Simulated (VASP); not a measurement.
System: CsCl-type LiF, space group Pm-3m, 2 atoms in the cell; cubic a = 2.560 Å. Starting point: PBE, VASP PAW PBE potentials, release 64 (F_GW, Li_GW), no spin polarisation, no spin-orbit coupling, 7×7×7 k mesh, 500 eV cutoff, Gaussian smearing of 0.01 eV (VASP 6.6.1). Many-body step: G0W0 with cutoff of the response function 100 eV, frequency points 64, empty bands 38 and GW iterations 1.

In PBE the smallest gap over these k points is 7.50 eV, with direct gaps of 8.15 eV at Γ, 8.54 eV at (0.14, 0.00, 0.00) and 12.95 eV at (0.43, 0.43, 0.00).

> What does G0W0 give?

Over the k points that were corrected, the smallest gap goes from 7.50 eV in PBE ((0.43, 0.43, 0.00) to Γ) to 11.30 eV in G0W0 ((0.43, 0.43, 0.00) to Γ), a change of +3.80 eV (+51 %). Counted from the valence top, the lowest empty level moves by +3.80 eV at Γ, +3.88 eV at (0.14, 0.00, 0.00) and +4.46 eV at (0.43, 0.43, 0.00); over the 20 points that were corrected the shifts run from +3.80 to +4.46 eV: a spread of 0.66 eV on a mean of 4.18 eV, so one scissor shift doesn't describe this level. The top filled level also moves against the valence top, by −0.36 eV at (0.43, 0.43, 0.43). The quasiparticle weight (renormalisation factor) lies between 0.79 and 0.88 for the top filled and first empty levels.

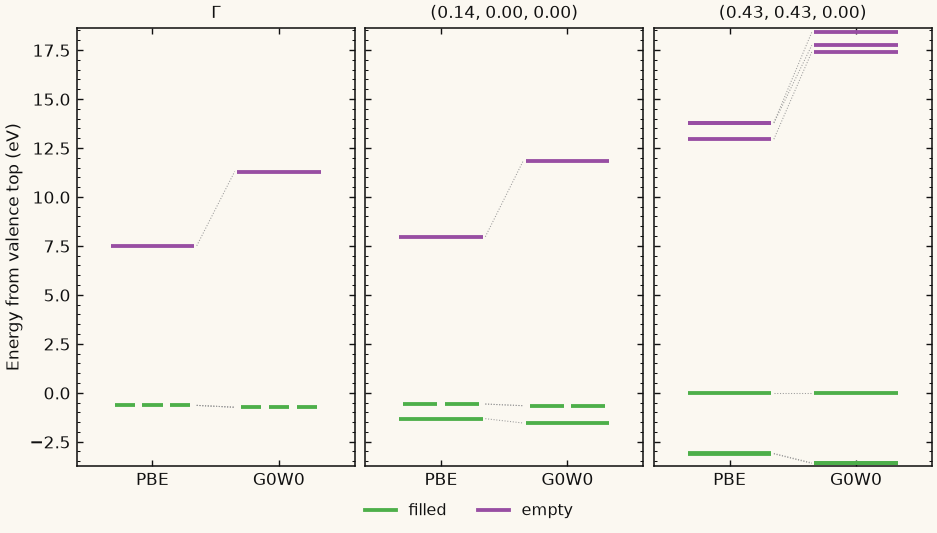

Levels at Γ, (0.14, 0.00, 0.00) and (0.43, 0.43, 0.00) in PBE and in G0W0, each set counted from its own valence top.

| k point | PBE direct gap (eV) | G0W0 direct gap (eV) |
| --- | --- | --- |
| Γ | 8.15 | 12.04 |
| (0.14, 0.00, 0.00) | 8.54 | 12.50 |
| (0.43, 0.43, 0.00) | 12.95 | 17.41 |

Bands, screening cutoff and mesh are small and nothing is extrapolated, so the quasiparticle values aren't converged. An odd mesh through Γ misses points on the zone boundary, where band edges often lie. The usual form of LiF is rocksalt.

The VASP run behind this (2 atoms in its input) needed 2.8 min on one MPI rank of Intel Xeon Platinum 8259CL (Skylake/Cascade Lake). The command was `mpirun -np 1 vasp_std > vasp.out`. The host was shared with other jobs.
